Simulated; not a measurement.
**Sm: density, localisation and related maps**

```
CELL_PARAMETERS angstrom
3.62087 0.00000 0.00000
-1.81043 3.13577 0.00000
0.00000 0.00000 26.24919
ATOMIC_POSITIONS crystal
Sm 0.00000 0.00000 0.22222
Sm 0.66667 0.33333 0.55555
Sm 0.33333 0.66667 0.88889
Sm 0.66667 0.33333 0.11111
Sm 0.33333 0.66667 0.44445
Sm 0.00000 0.00000 0.77778
Sm 0.00000 0.00000 0.00000
Sm 0.66667 0.33333 0.33333
Sm 0.33333 0.66667 0.66667
```

Space group R-3m; the SCF solution may not be the lowest one; no Hubbard U on the f states and no spin–orbit coupling; spin-polarised.

Method: Kohn-Sham DFT of a periodic cell, PBEsol, built-in PAW.

In a PAW calculation such maps are meaningful between the atoms, not at the nuclei.

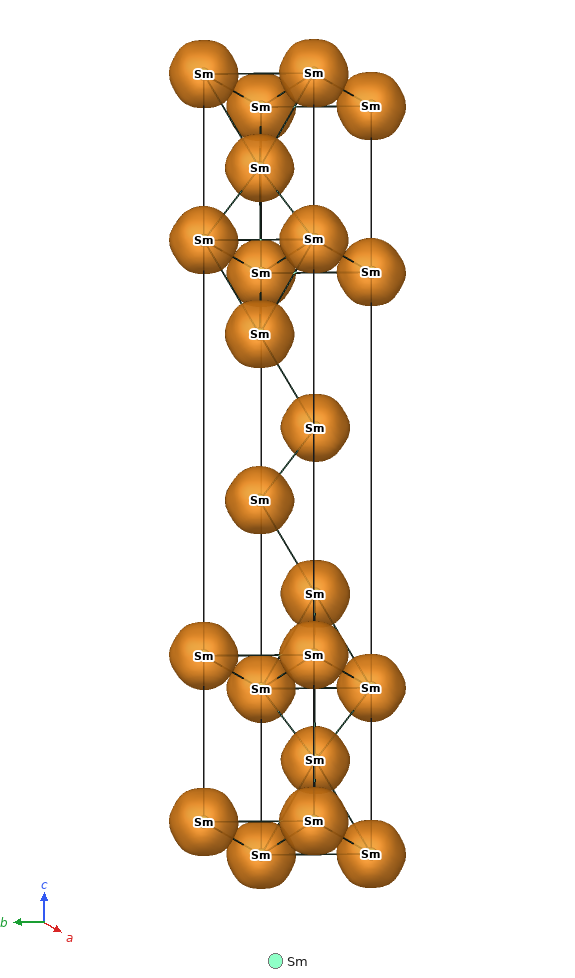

Figure 1. Isosurface of the spin density (up minus down) at +0.08 e/Å³ (orange), seen at an oblique angle. Sticks mark near contacts.

Where is the spin, and how is it ordered?

Answer. The largest spin moments sit on Sm: +6.1 μB (×9) in one cell of 9 atoms: parallel main moments (a ferromagnetic arrangement) in this solution. The cell of the calculation (3 atoms) carries 19.4 μB of net spin moment.

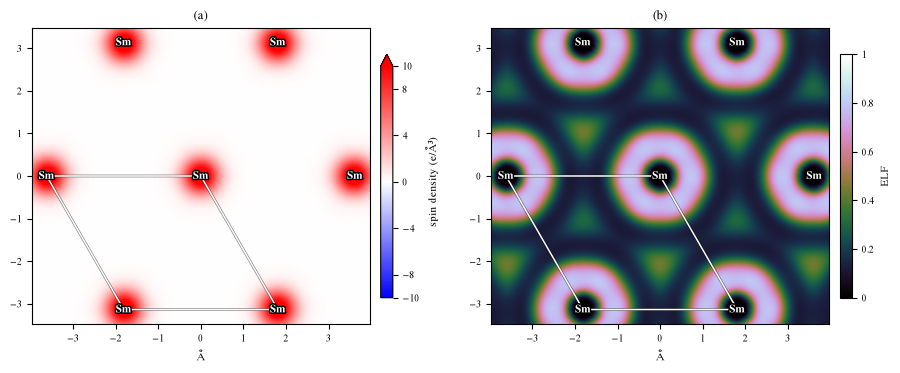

Figure 2. (a) spin density; (b) electron localisation function on the (001) plane of the conventional cell.

Read the bonding off the picture.

Answer. The plane passes through Sm nuclei.
The features right at Sm lie inside the PAW spheres, where the map follows smoothed inner orbitals and isn't to be read closely.

Cost: the PBEsol single point behind this (3 atoms in its input) took 56 s of wall time on 2 threads of AMD EPYC 7R43 (Zen 3), with a peak memory of 0.81 GiB. Launch command: `dft run input.yaml --threads 2 --pin off --max-ram 5632MiB --backend cpu --events-out ev --progress --plain --runs-dir out`. The host was shared, so the time is rough. The program was a development build.
